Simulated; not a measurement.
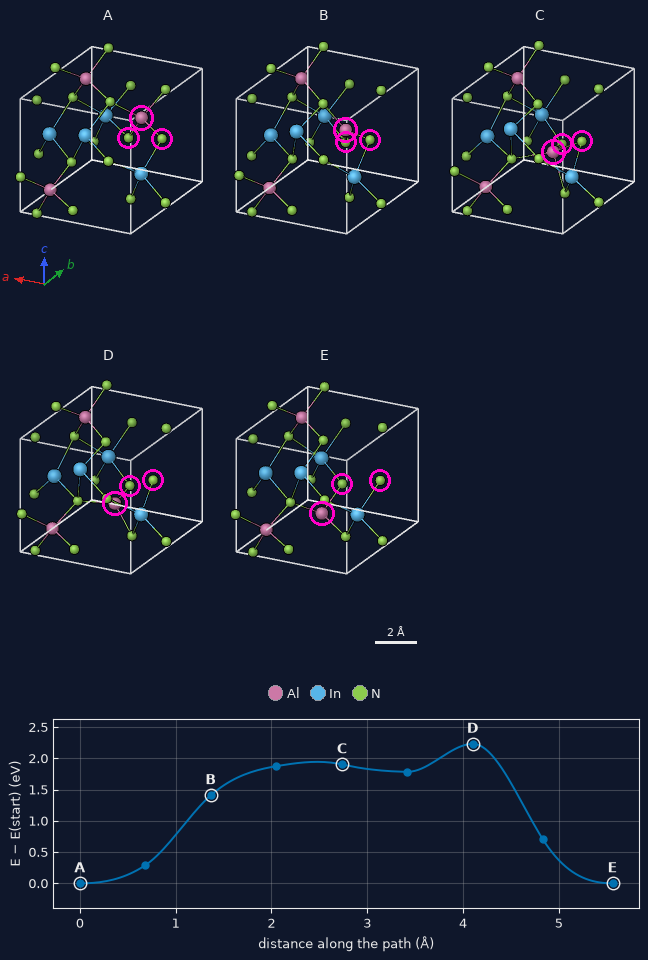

NEB run on a defect cell of composition Al₃In₄N₈ (cell charge −3) with an Al vacancy (15 atoms in the cell). Images are numbered from 0 (start) to 8 (end). Frames A to E are images 0, 2, 4, 6, 8. Style: ball-and-stick. Shown: the simulation cell (origin moved), from a free direction. The atoms that move most are ringed. Bonds to atoms that aren't drawn are left out.

Method: DFT PBE, scalar-relativistic, plane waves, PAW.

The input:
```yaml
crystal:
  lattice:
    - [-2.3720495109, -2.3720495109, 4.6391072961]
    - [-2.3720495109, -2.3720495109, -4.6391072961]
    - [4.7440990218, -4.7440990218, 0.0]
  atoms:
    - { symbol: Al, position: [-6.3593e-06, 0.5000063593, 0.75] }
    - { symbol: Al, position: [0.4926726735, 0.4940258965, 0.5057964096] }
    - { symbol: Al, position: [0.0059741035, 0.0073273265, -0.0057964096] }
    - { symbol: In, position: [0.498608755, 1.001391245, 0.75] }
    - { symbol: In, position: [0.0037493283, 0.4962506717, 0.25] }
    - { symbol: In, position: [0.0125835891, 1.0078775825, 0.4844024318] }
    - { symbol: In, position: [0.4921224175, 0.4874164109, 0.0155975682] }
    - { symbol: "N", position: [0.8793347748, 0.10910081, 0.2170996259] }
    - { symbol: "N", position: [0.348987567, 0.605181774, 0.7327190934] }
    - { symbol: "N", position: [0.894818226, 0.151012433, 0.7672809066] }
    - { symbol: "N", position: [0.39089919, 0.6206652252, 0.2829003741] }
    - { symbol: "N", position: [0.3949392728, 0.1603435958, 0.5016100651] }
    - { symbol: "N", position: [0.8950865208, 0.6494264633, 0.9727898799] }
    - { symbol: "N", position: [0.8505735367, 0.6049134792, 0.5272101201] }
    - { symbol: "N", position: [0.3396564042, 0.1050607272, -0.0016100651] }
total_charge: -3
basis:
  ecutwfc: 420
kpoints:
  mp_grid: { grid: [4, 4, 4] }
hamiltonian:
  xc: pbe
scf:
  occupations: { method: gaussian, width: 0.05 }
output:
  forces: true
neb:
  images: 7
  f_tol: 0.05
  max_iterations: 60
  order_check: false
  final_atoms:
    - { symbol: Al, position: [0.0059740917, 0.5073273243, 0.755796321] }
    - { symbol: Al, position: [0.4926726757, -0.0059740917, 0.244203679] }
    - { symbol: Al, position: [-6.3553e-06, 6.3553e-06, 0.0] }
    - { symbol: In, position: [0.4921224097, 0.9874163915, 0.7344024882] }
    - { symbol: In, position: [0.0125836085, 0.5078775903, 0.2655975118] }
    - { symbol: In, position: [0.0037493255, 0.9962506745, 0.5] }
    - { symbol: In, position: [0.498608765, 0.501391235, 0.0] }
    - { symbol: "N", position: [0.8505735253, 0.1049134868, 0.2227898793] }
    - { symbol: "N", position: [0.3396563989, 0.6050607139, 0.7516100717] }
    - { symbol: "N", position: [0.8950865132, 0.1494264747, 0.7772101207] }
    - { symbol: "N", position: [0.3949392861, 0.6603436011, 0.2483899283] }
    - { symbol: "N", position: [0.3908991985, 0.1206652279, 0.4670997013] }
    - { symbol: "N", position: [0.8948182191, 0.6510124339, 0.9827190301] }
    - { symbol: "N", position: [0.8793347721, 0.6091008015, 0.5329002987] }
    - { symbol: "N", position: [0.3489875661, 0.1051817809, 0.0172809699] }
  climbing: immediate
```

Run as
```bash
dft run input.yaml --threads 4 --pin off --max-ram 9216MiB --backend cpu --events-out ev --progress --plain --runs-dir out
```

**Read off the barrier and say what moves.**

The barrier is about 2.23 eV in both directions, with image 6 at the top; the ends have the same energy. The profile has 2 maxima (images 4, 6) with a dip at image 5 (+1.79 eV), so the process runs in steps. The path has more than one stage, and so few images may leave a stage unresolved. An Al atom travels furthest, 3.36 Å from end to end, along [0 −2 −1], on a path that bends up to 0.51 Å away from the straight line. At the highest image its nearest neighbour (N) is 1.77 Å away, against 1.81 Å at the start, and the surrounding atoms stand up to 0.51 Å off the mean of their end positions. The band converged in 16 iterations. The largest component of the band force went from 150 to 0.035 eV/Å. The climbing image converged on the top of the path. Its curvatures weren't checked.

Limits of the set-up: the periodic images lie only 5.7 Å apart, so the values are limited by the cell's size; the cell is charged, on a uniform background, and energies carry no finite-size correction.

Cost: the PBE path search behind this (15 atoms in its input) took 19 min of wall time on 4 threads of Arm Neoverse V2, with a peak memory of 2.6 GiB. The host was shared, and the program was a development build.
